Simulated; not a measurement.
System: Ga₂O₃, space group C2/m (No. 12).

Starting cell:
```
CELL_PARAMETERS angstrom
6.13913 -1.52369 0.00288
6.13913 1.52369 0.00288
-1.38124 0.00000 5.64424
ATOMIC_POSITIONS crystal
Ga 0.34123 0.34123 0.68556
Ga 0.65877 0.65877 0.31444
Ga 0.90954 0.90954 0.20477
Ga 0.09046 0.09046 0.79523
O 0.50371 0.50371 0.74399
O 0.49629 0.49629 0.25601
O 0.82675 0.82675 0.43721
O 0.17325 0.17325 0.56279
O 0.16523 0.16523 0.10950
O 0.83477 0.83477 0.89050
```

Method: Born effective charges by linear response at the zone centre, in units of the proton charge, Cartesian axes of the given cell; DFT, PBEsol, plane waves, PAW. Level: PBEsol, no spin polarisation.

```
            setting   value
periodic directions       3
         potentials     PAW
        wave cutoff  420 eV
             k mesh   6×6×4
```

Predict the mean Born effective charge of each atom. The cases: Ga 1; Ga 2; Ga 3; Ga 4; O 1; O 2; O 3; O 4; O 5; O 6.

Ga 1 and Ga 2 share the largest size, 3.27 e, and the charges add up to 0.00 e. O 5 and O 6 are equally anisotropic; for O 5: its diagonal components run from −2.51 to −1.45 e. The Born charge xx, in e, is 3.243 for Ga 1, 3.243 for Ga 2, 2.746 for Ga 3, 2.746 for Ga 4, −2.297 for O 1, −2.297 for O 2, −2.247 for O 3, −2.247 for O 4, −1.445 for O 5 and −1.445 for O 6. The Born charge zz, in e, is 3.127 for Ga 1, 3.127 for Ga 2, 3.070 for Ga 3, 3.070 for Ga 4, −1.379 for O 1, −1.379 for O 2, −2.307 for O 3, −2.307 for O 4, −2.511 for O 5 and −2.511 for O 6.

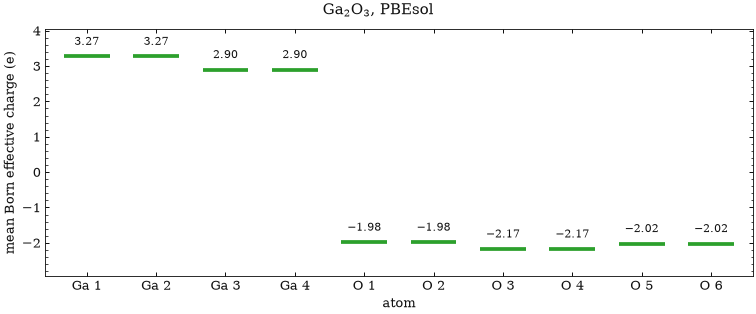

Caveats: response not fully shown to be converged on the k mesh.

The PBEsol phonon run behind this took 7.8 min (wall time) on 4 threads of AMD EPYC 7R43 (Zen 3), with a peak memory of 2.6 GiB. Launch command: `dft run input.yaml --threads 4 --pin off --max-ram 6451MiB --backend cpu --events-out ev --progress --plain --runs-dir out`. The host was shared, so the time is rough. The program was a development build.
